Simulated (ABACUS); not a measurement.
## Geometry relaxation of ZnS (part 2 of 2)

Continued. System: ZnS (F-43m, 2 atoms in the cell). Method: Kohn-Sham DFT of a periodic cell, rPW86PBE, SG15 ONCV 1.2 PBE, no spin polarisation (ABACUS 3.10.1); cutoff 1142.88 eV, 7×7×7 k-mesh, fermi-dirac of 0.05 eV. The structure derives from an entry of the Crystallography Open Database.

Geometry of the input (Å; fractional positions):
```
3.8212  0.0000  0.0000
1.9106  3.3093  0.0000
1.9106  1.1031  3.1200
Zn 0.7500  0.7500  0.7500
S  0.0000  0.0000  0.0000
```

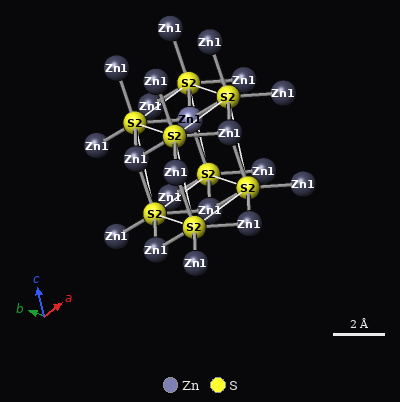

**Figure 1.** The geometry at step 1 of the log (ball-and-stick view of the cell of the calculation, seen slightly off an axis; neighbours outside the cell are drawn fainter; atoms are numbered from 1 in the order of the input).

## Log, continued
```
 SETUP K-POINTS
                                    nspin = 1
                   Input type of k points = Monkhorst-Pack(Gamma)
                                   nkstot = 343
                       right hand lattice = 1
(for reciprocal lattice: )
                             BRAVAIS TYPE = 2
                     BRAVAIS LATTICE NAME = 02. Cubic I (body-centered)
                                    ibrav = 2
                       right hand lattice = 1
(for k-lattice: )
                             BRAVAIS TYPE = 2
                     BRAVAIS LATTICE NAME = 02. Cubic I (body-centered)
                                    ibrav = 2
                       right hand lattice = 1
                        ROTATION MATRICES = 48
                               nkstot_ibz = 20
K-POINTS REDUCTION ACCORDING TO SYMMETRY
     IBZ    DIRECT_X    DIRECT_Y    DIRECT_Z  WEIGHT  ibz2bz
       1  0.00000000  0.00000000  0.00000000  0.0029       0
       2  0.14285714  0.14285714  0.14285714  0.0233       1
       3  0.28571429  0.28571429  0.28571429  0.0233       2
       4  0.42857143  0.42857143  0.42857143  0.0233       3
       5  0.14285714  0.14285714  0.00000000  0.0175       8
       6  0.28571429  0.14285714  0.28571429  0.0700       9
       7  0.42857143  0.28571429  0.42857143  0.0700      10
       8 -0.42857143  0.42857143  0.42857143  0.0700      11
       9  0.42857143  0.28571429  0.28571429  0.0700      12
      10  0.28571429  0.14285714  0.14285714  0.0350      13
      11  0.28571429  0.28571429  0.00000000  0.0175      16
      12  0.42857143  0.42857143  0.14285714  0.0700      17
      13 -0.28571429  0.42857143  0.42857143  0.0700      18
      14 -0.42857143  0.28571429  0.28571429  0.0350      19
      15  0.42857143  0.42857143  0.00000000  0.0175      24
      16 -0.14285714  0.42857143  0.42857143  0.0350      25
      17  0.42857143  0.28571429  0.14285714  0.0700      66
      18 -0.42857143  0.42857143  0.28571429  0.1399      67
      19 -0.42857143  0.42857143  0.14285714  0.0700      74
      20 -0.28571429  0.42857143  0.28571429  0.0700      75

                               nkstot now = 20
[... K-POINTS DIRECT COORDINATES: 20 rows ...]

           k-point number in this process = 5
       minimum distributed K point number = 5
[... stars of the k points ...]

[... K-POINTS CARTESIAN COORDINATES: 5 rows ...]

[... K-POINTS DIRECT COORDINATES: 5 rows ...]

 SETUP PLANE WAVES FOR WAVE FUNCTIONS
     energy cutoff for wavefunc (unit:Ry) = 84
              fft grid for wave functions = [ 45, 45, 45 ]
                    number of plane waves = 4279
                         number of sticks = 349

 PARALLEL PW FOR WAVE FUNCTIONS
     PROC   COLUMNS(POT)             PW
        1            349           4279
 --------------- sum -------------------
        1            349           4279

 SETUP NONLOCAL PSEUDOPOTENTIALS IN PLANE WAVE BASIS
 Zn non-local projectors:
 projector 1 L=0
 projector 2 L=0
 projector 3 L=1
 projector 4 L=1
 projector 5 L=2
 projector 6 L=2
 S non-local projectors:
 projector 1 L=0
 projector 2 L=0
 projector 3 L=1
 projector 4 L=1
      TOTAL NUMBER OF NONLOCAL PROJECTORS = 26

 Init Non-Local PseudoPotential table :
 Init Non-Local-Pseudopotential done.

                                     npwx = 3695

 -------------------------------------------
 SELF-CONSISTENT
 -------------------------------------------
                                 init_chg = atomic

 PW ALGORITHM --------------- ION=   1  ELEC=   1--------------------------------
 Notice: Threshold on eigenvalues was too large.
 hsover_error=0.26 > DRHO=0.13256
 Origin diag ethr = 0.01
 New diag ethr = 0.000509845

 Density error is 0.125402855502
                          Error Threshold = 0.000509845335064
----------------------------------------------------------
     Energy           Rydberg                 eV
----------------------------------------------------------
 E_KohnSham     -421.2520059841      -5731.4275753138
 E_Harris       -425.6914589450      -5791.8294315850
 E_Fermi        0.5243234891         7.1337870476
----------------------------------------------------------

 PW ALGORITHM --------------- ION=   1  ELEC=   2--------------------------------

 Density error is 0.0307622977564
                          Error Threshold = 0.000482318675007
----------------------------------------------------------
     Energy           Rydberg                 eV
----------------------------------------------------------
 E_KohnSham     -421.2897257347      -5731.9407788498
 E_Harris       -418.2847746701      -5691.0563221595
 E_Fermi        0.5698808996         7.7536274159
----------------------------------------------------------

 PW ALGORITHM --------------- ION=   1  ELEC=   3--------------------------------

 Density error is 0.00064952497486
                          Error Threshold = 0.000118316529832
----------------------------------------------------------
     Energy           Rydberg                 eV
----------------------------------------------------------
 E_KohnSham     -421.2965118059      -5732.0331080849
 E_Harris       -421.5077791240      -5734.9075474123
 E_Fermi        0.5634607746         7.6662771346
----------------------------------------------------------

 PW ALGORITHM --------------- ION=   1  ELEC=   4--------------------------------

 Density error is 4.06699811275e-05
                          Error Threshold = 2.49817298023e-06
----------------------------------------------------------
     Energy           Rydberg                 eV
----------------------------------------------------------
 E_KohnSham     -421.2966271056      -5732.0346768177
 E_Harris       -421.2370730123      -5731.2244018095
 E_Fermi        0.5627143071         7.6561209225
----------------------------------------------------------

 PW ALGORITHM --------------- ION=   1  ELEC=   5--------------------------------

 Density error is 5.24450072844e-07
                          Error Threshold = 1.56423004336e-07
----------------------------------------------------------
     Energy           Rydberg                 eV
----------------------------------------------------------
 E_KohnSham     -421.2966325159      -5732.0347504282
 E_Harris       -421.2938252584      -5731.9965557300
 E_Fermi        0.5634474665         7.6660960687
----------------------------------------------------------

 PW ALGORITHM --------------- ION=   1  ELEC=   6--------------------------------

 Density error is 4.14598709419e-08
                          Error Threshold = 2.01711566478e-09
----------------------------------------------------------
     Energy           Rydberg                 eV
----------------------------------------------------------
 E_KohnSham     -421.2966328228      -5732.0347546045
 E_Harris       -421.2988620515      -5732.0650848163
 E_Fermi        0.5635376243         7.6673227282
----------------------------------------------------------

 PW ALGORITHM --------------- ION=   1  ELEC=   7--------------------------------

 Density error is 4.49243622871e-09
                          Error Threshold = 1.59461042084e-10
----------------------------------------------------------
     Energy           Rydberg                 eV
----------------------------------------------------------
 E_KohnSham     -421.2966328317      -5732.0347547250
 E_KS(sigma->0) -421.2966328317      -5732.0347547249
 E_Harris       -421.2954969463      -5732.0193002108
 E_band         -47.4292862637       -645.3085452593
 E_one_elec     -344.2211363936      -4683.3688269882
 E_Hartree      175.2772162916       2384.7688711447
 E_xc           -41.3822275302       -563.0340903428
 E_Ewald        -210.9704851995      -2870.4007085384
 E_entropy(-TS) -0.0000000000        -0.0000000003
 E_descf        0.0000000000         0.0000000000
 E_exx          0.0000000000         0.0000000000
 E_Fermi        0.5635333808         7.6672649923
----------------------------------------------------------

 charge density convergence is achieved
 final etot is -5732.0347547 eV
 EFERMI = 7.6672649923 eV

 STATE ENERGY(eV) AND OCCUPATIONS    NSPIN == 1
 1/5 kpoint (Cartesian) = 0.0000 0.0000 0.0000 (3695 pws)
       1       -118.068     0.00583090
       2       -72.2752     0.00583090
       3       -72.2752     0.00583090
       4       -72.2752     0.00583090
       5       -6.05669     0.00583090
       6       0.521119     0.00583090
       7       0.521119     0.00583090
       8       0.521119     0.00583090
       9       0.942994     0.00583090
      10       0.942994     0.00583090
      11        6.74392     0.00583090
      12        6.74392     0.00583090
      13        6.74392     0.00583090
      14        8.55096    1.23039e-10
      15        13.2243    3.14662e-51
      16        13.2243    3.14662e-51
      17        13.2243    3.14662e-51

 2/5 kpoint (Cartesian) = 0.036754 0.021220 0.015005 (3632 pws)
       1       -118.068      0.0466472
       2       -72.2752      0.0466472
       3       -72.2752      0.0466472
       4       -72.2752      0.0466472
       5       -5.92032      0.0466472
       6       0.531514      0.0466472
       7       0.544593      0.0466472
       8       0.544593      0.0466472
       9       0.941625      0.0466472
      10       0.941625      0.0466472
      11        5.41936      0.0466472
      12        6.57554      0.0466472
      13        6.57554      0.0466472
      14        9.53387    2.85566e-18
      15        13.0809    4.43057e-49
      16        13.5161    7.35187e-53
      17        13.5161    7.35187e-53

 3/5 kpoint (Cartesian) = 0.073508 0.042440 0.030009 (3654 pws)
       1       -118.068      0.0466472
       2       -72.2752      0.0466472
       3       -72.2752      0.0466472
       4       -72.2752      0.0466472
       5       -5.58491      0.0466472
       6       0.590797      0.0466472
       7       0.590797      0.0466472
       8       0.628841      0.0466472
       9       0.947814      0.0466472
      10       0.947814      0.0466472
      11        3.57806      0.0466472
      12        6.23704      0.0466472
      13        6.23704      0.0466472
      14        10.0338    1.29719e-22
      15        13.8481    9.61765e-56
      16        13.8481    9.61765e-56
      17        13.8869    4.42512e-56

 4/5 kpoint (Cartesian) = 0.11026 0.063660 0.045014 (3639 pws)
       1       -118.068      0.0466472
       2       -72.2753      0.0466472
       3       -72.2752      0.0466472
       4       -72.2752      0.0466472
       5       -5.27896      0.0466472
       6       0.618470      0.0466472
       7       0.618470      0.0466472
       8       0.965406      0.0466472
       9       0.965406      0.0466472
      10       0.966432      0.0466472
      11        2.12653      0.0466472
      12        5.99391      0.0466472
      13        5.99391      0.0466472
      14        9.93663    9.06502e-22
      15        13.7823    3.58410e-55
      16        13.7823    3.58410e-55
      17        15.1852    2.34008e-67

 5/5 kpoint (Cartesian) = 0.036754 0.021220 -0.030009 (3643 pws)
       1       -118.068      0.0349854
       2       -72.2752      0.0349854
       3       -72.2752      0.0349854
       4       -72.2752      0.0349854
       5       -5.87482      0.0349854
       6       0.508285      0.0349854
       7       0.566063      0.0349854
       8       0.566063      0.0349854
       9       0.926091      0.0349854
      10       0.954869      0.0349854
      11        5.45252      0.0349854
      12        6.28173      0.0349854
      13        6.28173      0.0349854
      14        9.96995    3.49127e-22
      15        12.3521    7.11453e-43
      16        13.9616    7.44037e-57
      17        13.9616    7.44037e-57

------------------------------------------------------------------------------------------
 TOTAL-FORCE (eV/Angstrom)
------------------------------------------------------------------------------------------
                       Zn1         0.0000000000         0.0000000000         0.0000000000
                        S1         0.0000000000         0.0000000000         0.0000000000
------------------------------------------------------------------------------------------

----------------------------------------------------------------
 TOTAL-STRESS (KBAR)
----------------------------------------------------------------
        -0.6945267632         0.0000000000         0.0000000000
         0.0000000000        -0.6945267632         0.0000000000
         0.0000000000         0.0000000000        -0.6945267632
----------------------------------------------------------------
 TOTAL-PRESSURE: -0.694527 KBAR

 --------------------------------------------
 !FINAL_ETOT_IS -5732.0347547250166826 eV
 --------------------------------------------
```

## File opt.log
```
                Step[ FC]          Energy          fmax
BFGSLineSearch:    0[  0]    -5732.011639       0.4523
BFGSLineSearch:    1[  1]    -5732.032453       0.1481
BFGSLineSearch:    2[  2]    -5732.034755       0.0090
```

## Standard output
```
ABACUS v3.10.1

               Atomic-orbital Based Ab-initio Computation at UStc

 dft_functional readin is: GGA_X_RPW86+GGA_C_PBE
 dft_functional in pseudopot file is: PBE
 Please make sure this is what you need
 dft_functional readin is: GGA_X_RPW86+GGA_C_PBE
 dft_functional in pseudopot file is: PBE
 Please make sure this is what you need

%%%%%%%%%%%%%%%%%%%%%%%%%%%%%%%%%%%%%%%%%%%%%%%%%%%%%%%%%%%%%%%%%%%%%%%%%%%%%%%%%%%%%%%%%%%%%%%%%%%%%%%%%
 Warning: the number of valence electrons in pseudopotential > 12 for Zn: [Ar] 3d10 4s2
 Pseudopotentials with additional electrons can yield (more) accurate outcomes, but may be less efficient.
 If you're confident that your chosen pseudopotential is appropriate, you can safely ignore this warning.
%%%%%%%%%%%%%%%%%%%%%%%%%%%%%%%%%%%%%%%%%%%%%%%%%%%%%%%%%%%%%%%%%%%%%%%%%%%%%%%%%%%%%%%%%%%%%%%%%%%%%%%%%

 UNIFORM GRID DIM        : 45 * 45 * 45
 UNIFORM GRID DIM(BIG)   : 45 * 45 * 45
func,idGGA_X_RPW86 144
func,idGGA_C_PBE 130
 ---------------------------------------------------------
 Self-consistent calculations for electrons
 ---------------------------------------------------------
 SPIN    KPOINTS         PROCESSORS  THREADS
 1       20              4           4
 ---------------------------------------------------------
 Use plane wave basis
 ---------------------------------------------------------
 ELEMENT NATOM       XC
 Zn      1
 S       1
 ---------------------------------------------------------
 Initial plane wave basis and FFT box
 ---------------------------------------------------------
 -------------------------------------------
 SELF-CONSISTENT :
 -------------------------------------------
 START CHARGE      : atomic
 ITER       ETOT/eV          EDIFF/eV         DRHO
 DA1     -5.73142758e+03   0.00000000e+00   1.2540e-01
 DA2     -5.73194078e+03  -5.13203536e-01   3.0762e-02
 DA3     -5.73203311e+03  -9.23292351e-02   6.4952e-04
 DA4     -5.73203468e+03  -1.56873279e-03   4.0670e-05
 DA5     -5.73203475e+03  -7.36105543e-05   5.2445e-07
 DA6     -5.73203475e+03  -4.17625469e-06   4.1460e-08
 DA7     -5.73203475e+03  -1.20515728e-07   4.4924e-09
----------------------------------------------------------------
 TOTAL-STRESS (KBAR)
----------------------------------------------------------------
        -0.6945267632         0.0000000000         0.0000000000
         0.0000000000        -0.6945267632         0.0000000000
         0.0000000000         0.0000000000        -0.6945267632
----------------------------------------------------------------
 TOTAL-PRESSURE: -0.694527 KBAR
```

## Trajectory as extended XYZ (Å, eV, eV/Å), 3 frames, from step=0 to step=2
```
2
Lattice="3.8212 0.0000 0.0000 1.9106 3.3093 0.0000 1.9106 1.1031 3.1200" Properties=species:S:1:pos:R:3:forces:R:3 step=0 energy=-5732.01164 pressure_GPa=3.67
Zn    5.7318    3.3093    2.3400    0.0000   0.0000   0.0000
S     0.0000    0.0000    0.0000    0.0000   0.0000   0.0000
2
Lattice="3.9086 0.0000 0.0000 1.9543 3.3850 0.0000 1.9543 1.1283 3.1914" Properties=species:S:1:pos:R:3:forces:R:3 step=1 energy=-5732.03245 pressure_GPa=-1.12
Zn    5.8629    3.3850    2.3935    0.0000   0.0000   0.0000
S     0.0000    0.0000    0.0000    0.0000   0.0000   0.0000
2
Lattice="3.8869 0.0000 0.0000 1.9434 3.3661 0.0000 1.9434 1.1220 3.1736" Properties=species:S:1:pos:R:3:forces:R:3 step=2 energy=-5732.03475 pressure_GPa=-0.07
Zn    5.8303    3.3661    2.3802    0.0000   0.0000   0.0000
S     0.0000    0.0000    0.0000    0.0000   0.0000   0.0000
```

## Results in brief

| quantity | value |
| --- | --- |
| outcome | converged |
| space group (tolerance 0.01 Å) | F-43m (216) |
| electrons treated | 26 |
| free energy | −5732.0348 eV |
| Fermi energy | 7.667 eV |
| gap on the k-point mesh | 1.81 eV |
| pressure | −0.07 GPa |
| final volume | 41.52 Å³ |
| largest force (length of the vector) at the end | under 0.001 eV/Å |
| final cell | a = 3.887 Å, b = 3.887 Å, c = 3.887 Å, α = 60.00°, β = 60.00°, γ = 60.00° |
| hardware | 4 threads of Intel Xeon (Granite Rapids), 16 GiB of memory available, shared host |
